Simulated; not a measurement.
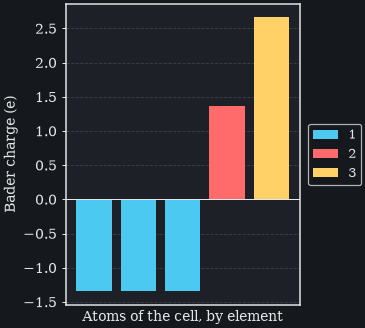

Bader charges of the atoms (positive: electrons lost).

Calculation on ZrPbO$_{3}$, space group R3m, 5 atoms in the cell.

Computed with an electronic-structure code: DFT r2SCAN, scalar-relativistic, plane waves, PAW, no spin polarisation, 6×6×6 k mesh, Gaussian smearing of 0.02 eV.

> Which number is which element?

1 is O; 2 is Pb; 3 is Zr. The Bader charges are Zr +2.66 e, Pb +1.37 e and O −1.34 e.

Spin-orbit coupling is left out, which matters for Pb.

The r2SCAN single point behind this (5 atoms in its input) took 99 s on one thread of Arm Neoverse V2, with a peak memory of 0.54 GiB. The host was shared, so the time is rough. The program was a development build.
